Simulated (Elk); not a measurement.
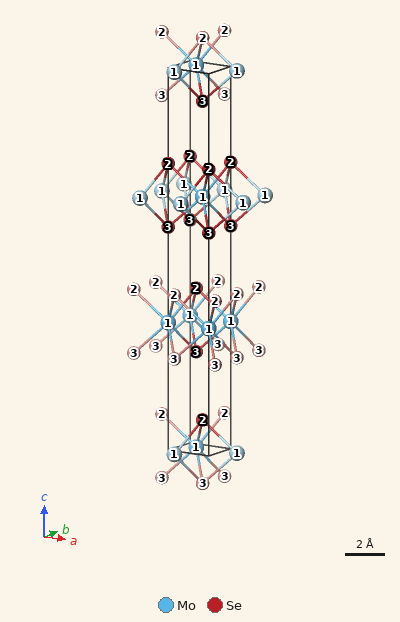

**Figure 1.** The structure (ball-and-stick view of the cell 3 times as large as that of the calculation, set on its symmetry axes, seen slightly off an axis; neighbours outside the cell are drawn fainter; atoms are numbered from 1 in the order of the input). Near neighbours in the crystal (not all of them lie inside the picture): Mo has 6 Se at 2.52 to 2.53 Å; Se has 3 Mo at 2.52 to 2.53 Å.

**MoSe₂: single-point calculation**

The run: single-point calculation of MoSe₂ (R3m, 3 atoms in the cell). Method and program: DFT, PBE, all-electron APW+lo, Dirac cores, scalar-relativistic bands (Elk 11.2.3 (patched build)).

The structure derives from an entry of the Crystallography Open Database. The run did not end well. It belongs to a series of runs on one base structure; here: zz strain of +3 %.

### INFO.OUT (set-up, first and last loops)
```
┌─────────────────────────┐
│ Elk code version 11.2.3 │
└─────────────────────────┘

All units are atomic (Hartree, Bohr, etc.)

┌─────────────────────────────────────────────────┐
│ Ground-state run starting from atomic densities │
└─────────────────────────────────────────────────┘

Lattice vectors :
   3.110490989       1.795842810       12.58164536
  -3.110490989       1.795842810       12.58164536
   0.000000000      -3.591685620       12.58164536

Reciprocal lattice vectors :
   1.009998957      0.5831231694      0.1664643250
  -1.009998957      0.5831231694      0.1664643250
  0.2324825202E-16  -1.166246339      0.1664643250

Unit cell volume      :    421.6828687
Brillouin zone volume :   0.5882387734

Muffin-tin inner radius fraction :   0.1000000000E-01

Nuclei treated as point charges

Species : 1 (Mo)
 parameters loaded from : Mo.in
 name : molybdenum
 nuclear charge    :   -42.00000000
 electronic charge :    42.00000000
 atomic mass :    174887.9214
 muffin-tin radius :    2.250000000
 number of radial points in muffin-tin :   1197
 inner part over the whole radius :   0.9714613595E-02
 number on inner part of muffin-tin    :    861
 approximate nuclear radius :   0.8334154960E-04
 number of mesh points to nuclear radius :    457
 atomic positions (lattice), magnetic fields (Cartesian) :
  1 :   0.00000000  0.00000000  0.00000000    0.00000000  0.00000000  0.00000000

Species : 2 (Se)
 parameters loaded from : Se.in
 name : selenium
 nuclear charge    :   -34.00000000
 electronic charge :    34.00000000
 atomic mass :    143935.2749
 muffin-tin radius :    2.080000000
 number of radial points in muffin-tin :    997
 inner part over the whole radius :   0.9552574362E-02
 number on inner part of muffin-tin    :    713
 approximate nuclear radius :   0.7785908700E-04
 number of mesh points to nuclear radius :    375
 atomic positions (lattice), magnetic fields (Cartesian) :
  1 :   0.58366667  0.58366667  0.58366667    0.00000000  0.00000000  0.00000000
  2 :   0.75000000  0.75000000  0.75000000    0.00000000  0.00000000  0.00000000

Total number of atoms per unit cell :    3
Total muffin-tin volume :    123.1020473
 ratio of muffin-tin to unit cell volume :   0.2919303971

Spin treatment :
 spin-unpolarised

Number of Bravais lattice symmetries :   12
Number of crystal symmetries         :    6
Crystal has no inversion symmetry
Complex Hermitian eigensolver will be used

k-point grid :     12    12    12
k-point offset :    0.000000000       0.000000000       0.000000000
k-point set is reduced with full crystal symmetry group
Total number of k-points :      364

Muffin-tin radius times maximum |G+k| :    8.000000000
 using average radius
Maximum |G+k| for APW functions       :    3.744149766
Maximum (1/2)|G+k|²                   :    7.009328735
Maximum |G| for potential and density :    16.00000000
Constant for pseudocharge density :    9
 order of it for each species :   16  16
 order of it for pair densities of each species (exact exchange by exxq0 0: 17) :   14  12
Radial integration step length :    4

G-vector grid sizes :     70    70    70
Number of G-vectors :    29111

Maximum angular momentum used for
 APW functions            :   10
 outer part of muffin-tin :    7
 inner part of muffin-tin :    3

Total nuclear charge    :   -110.0000000
Total core charge       :    64.00000000
Total valence charge    :    46.00000000
Total excess charge     :    0.000000000
Total electronic charge :    110.0000000

Effective Wigner radius, rₛ :   0.9708859607

Number of empty states         :     24
Total number of valence states :     48
Total number of core states    :     64

Third-order local-orbitals added for an l without core states : T
Total number of local-orbitals :     58

Exchange-correlation functional :     20     0     0
 Perdew-Burke-Ernzerhof, Phys. Rev. Lett. 77, 3865 (1996)
 gradient requirement :    1
 generalised gradient approximation (GGA)

Smearing type :    3
 Fermi-Dirac
Smearing width :   0.2000000000E-02
Effective electronic temperature (K) :    631.5500496

Mixing type :    3
 Broyden mixing, J. Phys. A: Math. Gen. 17, L317 (1984)

Kohn-Sham potential initialised from atomic data

┌──────────────────────────────┐
│ Self-consistent loop started │
└──────────────────────────────┘

┌─────────────────┐
│ Loop number : 1 │
└─────────────────┘

Energies :
 Fermi                       :     0.20106769171487
 sum of occupied eigenvalues :     -5229.4882742836
 electron kinetic            :      9171.2037243876
 core electron kinetic       :      8662.8393650254
 Coulomb                     :     -17782.576085371
 Coulomb potential           :     -14008.497422817
 nuclear-nuclear             :     -977.74051449658
 electron-nuclear            :     -19620.952306212
 Hartree                     :      2816.1167353378
 Madelung                    :     -10778.327373962
 xc potential                :     -392.19457585392
 exchange                    :     -294.23053592749
 correlation                 :     -5.5643164514915
 electron entropic           :    -0.53580543746345E-07
 total energy                :     -8911.1672134161

Density of states at Fermi energy :   0.1195484061E-02
 (states/Hartree/unit cell)

Estimated indirect band gap :   0.3533601884E-01
 from k-point 309 to k-point 32
Estimated direct band gap   :   0.6051165430E-01
 at k-point 183

Charges :
 core                        :    64.00000000
 valence                     :    46.00000000
 interstitial                :    7.817443369
 muffin-tins (core leakage)
  species : 1 (Mo)
   atom 1                    :    38.82060774     (  0.4975446338E-05)
  species : 2 (Se)
   atom 1                    :    31.68293104     (  0.4769724850E-03)
   atom 2                    :    31.67901785     (  0.4768495286E-03)
 total in muffin-tins        :    102.1825566
 total calculated charge     :    109.9986732
 total charge                :    110.0000000
 error                       :   0.1326807905E-02

┌─────────────────┐
│ Loop number : 2 │
└─────────────────┘

Energies :
 Fermi                       :     0.20132556723328
 sum of occupied eigenvalues :     -5229.4628222395
 electron kinetic            :      9171.0674636241
 core electron kinetic       :      8662.6913741972
 Coulomb                     :     -17782.677696955
 Coulomb potential           :     -14008.225285456
 nuclear-nuclear             :     -977.74051449658
 electron-nuclear            :     -19621.434211513
 Hartree                     :      2816.4970290543
 Madelung                    :     -10778.565054227
 xc potential                :     -392.30500040761
 exchange                    :     -294.23846390275
 correlation                 :     -5.5645144328287
 electron entropic           :    -0.52068454189386E-07
 total energy                :     -8911.4132117183

Density of states at Fermi energy :   0.1157017731E-02
 (states/Hartree/unit cell)

Estimated indirect band gap :   0.3550995065E-01
 from k-point 309 to k-point 32
Estimated direct band gap   :   0.6020710909E-01
 at k-point 183

Charges :
 core                        :    64.00000000
 valence                     :    46.00000000
 interstitial                :    7.809395002
 muffin-tins (core leakage)
  species : 1 (Mo)
   atom 1                    :    38.84390274     (  0.4964711160E-05)
  species : 2 (Se)
   atom 1                    :    31.67532990     (  0.4770496710E-03)
   atom 2                    :    31.67137236     (  0.4769257453E-03)
 total in muffin-tins        :    102.1906050
 total calculated charge     :    109.9986724
 total charge                :    110.0000000
 error                       :   0.1327555575E-02

RMS change in Kohn-Sham potential (target) :   0.1812217996     (  0.1000000000E-05)
Absolute change in total energy (target)   :   0.2459983022     (  0.1000000000E-04)

[... loops left out ...]

┌─────────────────┐
│ Loop number : 7 │
└─────────────────┘

Energies :
 Fermi                       :     0.30815880143413
 sum of occupied eigenvalues :     -5217.8154964782
 electron kinetic            :      9175.0950114656
 core electron kinetic       :      8661.9839758150
 Coulomb                     :     -17785.225404470
 Coulomb potential           :     -14002.052728852
 nuclear-nuclear             :     -977.74051449658
 electron-nuclear            :     -19632.745920798
 Hartree                     :      2825.2610308253
 Madelung                    :     -10784.199040044
 xc potential                :     -390.85777909218
 exchange                    :     -294.49323937973
 correlation                 :     -5.5654692821829
 electron entropic           :    -0.46676062295001E-07
 total energy                :     -8910.1891017126

Density of states at Fermi energy :   0.9736484199E-03
 (states/Hartree/unit cell)

Estimated indirect band gap :   0.3798131479E-01
 from k-point 309 to k-point 32
Estimated direct band gap   :   0.5553874599E-01
 at k-point 183

Charges :
 core                        :    64.00000000
 valence                     :    46.00000000
 interstitial                :    7.505680264
 muffin-tins (core leakage)
  species : 1 (Mo)
   atom 1                    :    39.41375846     (  0.4701716989E-05)
  species : 2 (Se)
   atom 1                    :    31.54129498     (  0.4733265244E-03)
   atom 2                    :    31.53926629     (  0.4731441149E-03)
 total in muffin-tins        :    102.4943197
 total calculated charge     :    109.9987069
 total charge                :    110.0000000
 error                       :   0.1293086491E-02

RMS change in Kohn-Sham potential (target) :   0.8016122519E-03 (  0.1000000000E-05)
Absolute change in total energy (target)   :    2.090423036     (  0.1000000000E-04)

┌─────────────────┐
│ Loop number : 8 │
└─────────────────┘
```

### File EVALCORE.OUT
```
Species :    1 (Mo), atom :    1
 n =  1, l =  0, k =  1 :   -727.7200864
 n =  2, l =  0, k =  1 :   -102.4185427
 n =  2, l =  1, k =  1 :   -94.18473042
 n =  2, l =  1, k =  2 :   -90.26872601
 n =  3, l =  0, k =  1 :   -17.10047060
 n =  3, l =  1, k =  1 :   -13.96793648
 n =  3, l =  1, k =  2 :   -13.32309470
 n =  3, l =  2, k =  2 :   -7.787893387
 n =  3, l =  2, k =  3 :   -7.665786816

Species :    2 (Se), atom :    1
 n =  1, l =  0, k =  1 :   -458.9115460
 n =  2, l =  0, k =  1 :   -58.54398440
 n =  2, l =  1, k =  1 :   -52.46777686
 n =  2, l =  1, k =  2 :   -50.93308556
 n =  3, l =  0, k =  1 :   -7.351518891
 n =  3, l =  1, k =  1 :   -5.273889734
 n =  3, l =  1, k =  2 :   -5.058140177

Species :    2 (Se), atom :    2
 n =  1, l =  0, k =  1 :   -458.9119492
 n =  2, l =  0, k =  1 :   -58.54433165
 n =  2, l =  1, k =  1 :   -52.46813242
 n =  2, l =  1, k =  2 :   -50.93343996
 n =  3, l =  0, k =  1 :   -7.351793920
 n =  3, l =  1, k =  1 :   -5.274163049
 n =  3, l =  1, k =  2 :   -5.058411531
```

### File LINENGY.OUT
```
Species : 1 (Mo), atom : 1
 APW functions :
  l = 0, energy derivative = 0 :   0.1500000000
  l = 1, energy derivative = 0 :   0.1500000000
  l = 2, energy derivative = 0 :   0.1500000000
  l = 3, energy derivative = 0 :   0.1500000000
  l = 4, energy derivative = 0 :   0.1500000000
  l = 5, energy derivative = 0 :   0.1500000000
  l = 6, energy derivative = 0 :   0.1500000000
  l = 7, energy derivative = 0 :   0.1500000000
  l = 8, energy derivative = 0 :   0.1500000000
  l = 9, energy derivative = 0 :   0.1500000000
  l = 10, energy derivative = 0 :   0.1500000000
 local-orbital functions :
  l.o. = 1, l = 0, energy derivative = 0 :   0.1500000000
  l.o. = 1, l = 0, energy derivative = 1 :   0.1500000000
  l.o. = 2, l = 1, energy derivative = 0 :   0.1500000000
  l.o. = 2, l = 1, energy derivative = 1 :   0.1500000000
  l.o. = 3, l = 2, energy derivative = 0 :   0.1500000000
  l.o. = 3, l = 2, energy derivative = 1 :   0.1500000000
  l.o. = 4, l = 0, energy derivative = 0 :   0.1500000000
  l.o. = 4, l = 0, energy derivative = 0 :   -1.951207558
  l.o. = 5, l = 1, energy derivative = 0 :   0.1500000000
  l.o. = 5, l = 1, energy derivative = 0 :  -0.9854854283
  l.o. = 6, l = 2, energy derivative = 0 :   0.1500000000
  l.o. = 6, l = 2, energy derivative = 0 :   0.4616457474

Species : 2 (Se), atom : 1
 APW functions :
  l = 0, energy derivative = 0 :   0.1500000000
  l = 1, energy derivative = 0 :   0.1500000000
  l = 2, energy derivative = 0 :   0.1500000000
  l = 3, energy derivative = 0 :   0.1500000000
  l = 4, energy derivative = 0 :   0.1500000000
  l = 5, energy derivative = 0 :   0.1500000000
  l = 6, energy derivative = 0 :   0.1500000000
  l = 7, energy derivative = 0 :   0.1500000000
  l = 8, energy derivative = 0 :   0.1500000000
  l = 9, energy derivative = 0 :   0.1500000000
  l = 10, energy derivative = 0 :   0.1500000000
 local-orbital functions :
  l.o. = 1, l = 0, energy derivative = 0 :   0.1500000000
  l.o. = 1, l = 0, energy derivative = 1 :   0.1500000000
  l.o. = 2, l = 1, energy derivative = 0 :   0.1500000000
  l.o. = 2, l = 1, energy derivative = 1 :   0.1500000000
  l.o. = 3, l = 2, energy derivative = 0 :   0.1500000000
  l.o. = 3, l = 2, energy derivative = 1 :   0.1500000000
  l.o. = 4, l = 2, energy derivative = 0 :   0.1500000000
  l.o. = 4, l = 2, energy derivative = 0 :   -1.459945913
  l.o. = 5, l = 0, energy derivative = 0 :   0.1500000000
  l.o. = 5, l = 0, energy derivative = 0 :   0.1603267150
  l.o. = 6, l = 2, energy derivative = 0 :   0.1500000000
  l.o. = 6, l = 2, energy derivative = 1 :   0.1500000000
  l.o. = 6, l = 2, energy derivative = 2 :   0.1500000000

Species : 2 (Se), atom : 2
 APW functions :
  l = 0, energy derivative = 0 :   0.1500000000
  l = 1, energy derivative = 0 :   0.1500000000
  l = 2, energy derivative = 0 :   0.1500000000
  l = 3, energy derivative = 0 :   0.1500000000
  l = 4, energy derivative = 0 :   0.1500000000
  l = 5, energy derivative = 0 :   0.1500000000
  l = 6, energy derivative = 0 :   0.1500000000
  l = 7, energy derivative = 0 :   0.1500000000
  l = 8, energy derivative = 0 :   0.1500000000
  l = 9, energy derivative = 0 :   0.1500000000
  l = 10, energy derivative = 0 :   0.1500000000
 local-orbital functions :
  l.o. = 1, l = 0, energy derivative = 0 :   0.1500000000
  l.o. = 1, l = 0, energy derivative = 1 :   0.1500000000
  l.o. = 2, l = 1, energy derivative = 0 :   0.1500000000
  l.o. = 2, l = 1, energy derivative = 1 :   0.1500000000
  l.o. = 3, l = 2, energy derivative = 0 :   0.1500000000
  l.o. = 3, l = 2, energy derivative = 1 :   0.1500000000
  l.o. = 4, l = 2, energy derivative = 0 :   0.1500000000
  l.o. = 4, l = 2, energy derivative = 0 :   -1.459639280
  l.o. = 5, l = 0, energy derivative = 0 :   0.1500000000
  l.o. = 5, l = 0, energy derivative = 0 :   0.1607828330
  l.o. = 6, l = 2, energy derivative = 0 :   0.1500000000
  l.o. = 6, l = 2, energy derivative = 1 :   0.1500000000
  l.o. = 6, l = 2, energy derivative = 2 :   0.1500000000
```

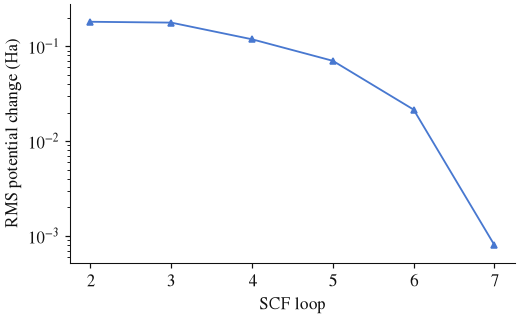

**Figure 2.** Convergence of the self-consistent field: RMS potential change against the SCF loop. The run ended after 7 loops.

The run was set up as follows.

### Input (elk.in)
```
tasks
  0
  110
  115
  21

xctype
  20

rgkmax
  8.0

gmaxvr
  16.0

lmaxapw
  10

lmaxo
  7

lmaxi
  3

nrmtscf
  2.0

nempty
  8

epspot
  1e-06

epsengy
  1e-05

maxscl
  120

hmaxvr
  6.0

lradstp
  4

swidth
  0.002

tforce
  .true.

sppath
  './'

avec
  3.11049098938 1.79584280997 12.58164535967
  -3.11049098938 1.79584280997 12.58164535967
  0.00000000000 -3.59168562013 12.58164535967

atoms
  2
  'Mo.in'
  1
  0.666700000000 0.666700000000 0.666700000000   0.000 0.000 0.000
  'Se.in'
  2
  0.250366666700 0.250366666700 0.250366666700   0.000 0.000 0.000
  0.416700000000 0.416700000000 0.416700000000   0.000 0.000 0.000

ngridk
  12 12 12

plot1d
  9 40
  0.0000000000 0.0000000000 0.0000000000
  -0.5000000000 -0.5000000000 -0.5000000000
  -0.5000000000 -0.1802488786 -0.8197511214
  -0.1802488786 0.1802488786 -0.5000000000
  -0.0000000000 -0.0000000000 -0.5000000000
  0.0000000000 0.0000000000 0.0000000000
  -0.0000000000 0.3401244393 -0.3401244393
  -0.3401244393 -0.0000000000 -0.6598755607
  -0.5000000000 -0.0000000000 -0.5000000000
```

### Species file Mo.in
```
 'Mo'                                       : spsymb
 'molybdenum'                               : spname
  -42.0000                                  : spzn
   174887.9214                              : spmass
  0.308607E-06    2.2500    48.6428    600    : rminsp, rmt, rmaxsp, nrmt
  15                                        : nstsp
   1   0   1   2.00000  T                   : nsp, lsp, ksp, occsp, spcore
   2   0   1   2.00000  T
   2   1   1   2.00000  T
   2   1   2   4.00000  T
   3   0   1   2.00000  T
   3   1   1   2.00000  T
   3   1   2   4.00000  T
   3   2   2   4.00000  T
   3   2   3   6.00000  T
   4   0   1   2.00000  F
   4   1   1   2.00000  F
   4   1   2   4.00000  F
   4   2   2   3.00000  F
   4   2   3   2.00000  F
   5   0   1   1.00000  F
   1                                        : apword
    0.1500   0  F                           : apwe0, apwdm, apwve
   0                                        : nlx
   6                                        : nlorb
   0   2                                    : lorbl, lorbord
    0.1500   0  F                           : lorbe0, lorbdm, lorbve
    0.1500   1  F
   1   2                                    : lorbl, lorbord
    0.1500   0  F                           : lorbe0, lorbdm, lorbve
    0.1500   1  F
   2   2                                    : lorbl, lorbord
    0.1500   0  F                           : lorbe0, lorbdm, lorbve
    0.1500   1  F
   0   2                                    : lorbl, lorbord
    0.1500   0  F                           : lorbe0, lorbdm, lorbve
   -2.3643   0  T
   1   2                                    : lorbl, lorbord
    0.1500   0  F                           : lorbe0, lorbdm, lorbve
   -1.3863   0  T
   2   2                                    : lorbl, lorbord
    0.1500   0  F                           : lorbe0, lorbdm, lorbve
   -0.1404   0  T
```

### Species file Se.in
```
 'Se'                                       : spsymb
 'selenium'                                 : spname
  -34.0000                                  : spzn
   143935.2749                              : spmass
  0.342997E-06    2.0800    37.1314    500    : rminsp, rmt, rmaxsp, nrmt
  12                                        : nstsp
   1   0   1   2.00000  T                   : nsp, lsp, ksp, occsp, spcore
   2   0   1   2.00000  T
   2   1   1   2.00000  T
   2   1   2   4.00000  T
   3   0   1   2.00000  T
   3   1   1   2.00000  T
   3   1   2   4.00000  T
   3   2   2   4.00000  F
   3   2   3   6.00000  F
   4   0   1   2.00000  F
   4   1   1   2.00000  F
   4   1   2   2.00000  F
   1                                        : apword
    0.1500   0  F                           : apwe0, apwdm, apwve
   0                                        : nlx
   5                                        : nlorb
   0   2                                    : lorbl, lorbord
    0.1500   0  F                           : lorbe0, lorbdm, lorbve
    0.1500   1  F
   1   2                                    : lorbl, lorbord
    0.1500   0  F                           : lorbe0, lorbdm, lorbve
    0.1500   1  F
   2   2                                    : lorbl, lorbord
    0.1500   0  F                           : lorbe0, lorbdm, lorbve
    0.1500   1  F
   2   2                                    : lorbl, lorbord
    0.1500   0  F                           : lorbe0, lorbdm, lorbve
   -1.9444   0  T
   0   2                                    : lorbl, lorbord
    0.1500   0  F                           : lorbe0, lorbdm, lorbve
   -0.6402   0  T
```

Launch command:
```bash
OMP_NUM_THREADS=1 elk
```

### What the run reported

```tsv
quantity	value
outcome	stopped at the time limit
space group (tolerance 0.01 Å)	R3m (160)
hardware	1 thread of Intel Xeon (Sapphire Rapids), 64 GiB of memory available, shared host
wall time	4.6 min
peak memory	0.31 GiB
```

### Diagnosis

The run was cut off by its time limit, so the output is incomplete.
